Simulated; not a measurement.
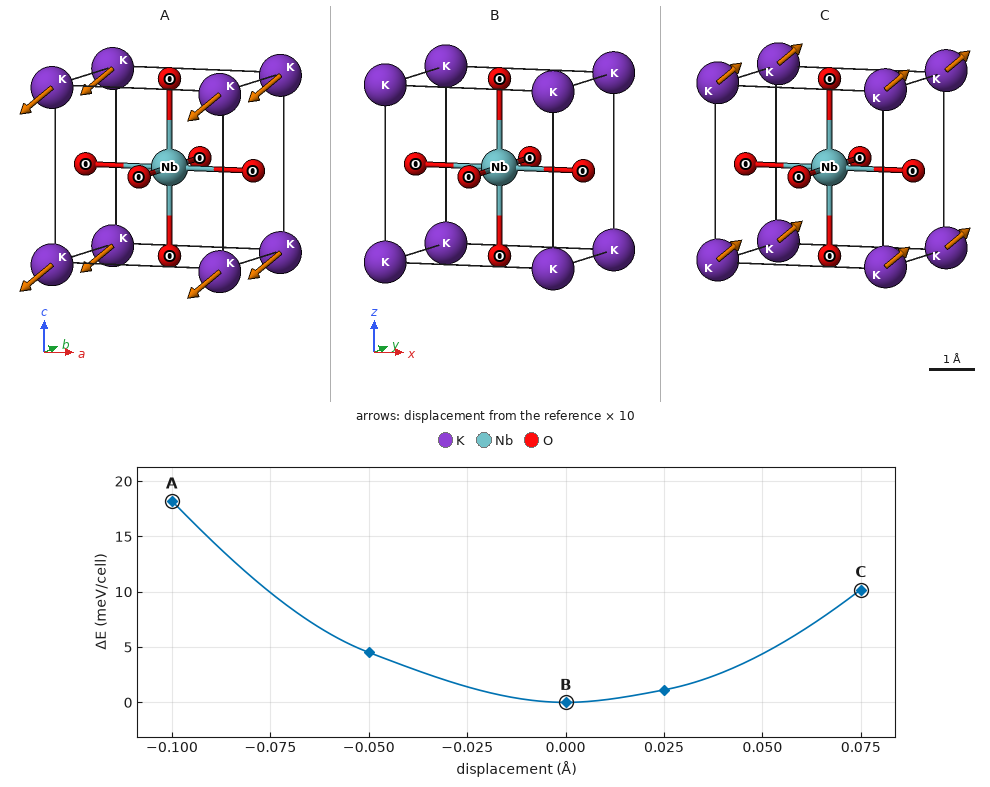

A crystal of KNbO₃ (Pm-3m): the whole K sublattice is shifted rigidly, along Cartesian [1 1 1], all else fixed. The lettered frames are marked on the plot. Style: ball-and-stick. Shown: the cell of the calculation, slightly off an axis. Orange arrows: displacements from the reference.

Level of theory: DFT PBE, scalar-relativistic, plane waves, PAW. (plane-wave cutoff 420 eV; k-point mesh 8 × 8 × 8; occupations gaussian; smearing width 0.05 eV; no spin polarisation). Energies (free energies at the smearing named) are counted from the cell as listed in its source, which wasn't relaxed.

Question: What does the scan show?

Answer: The lowest computed point lies at the displacement 0.00 Å (0.0 meV/cell). The end points stand at 18.2 meV/cell (−0.10 Å) and 10.2 meV/cell (0.075 Å). A fit over the points gives a curvature at zero of about 3.6 eV/Å² per cell. The distortion takes the space group from Pm-3m to R3m.

Run times: 5 of the runs behind this (PBE single point; inputs of 5 atoms) took 6.2 to 19 s of wall time each (median 19 s), on one thread (processor not recorded). The program was a development build.
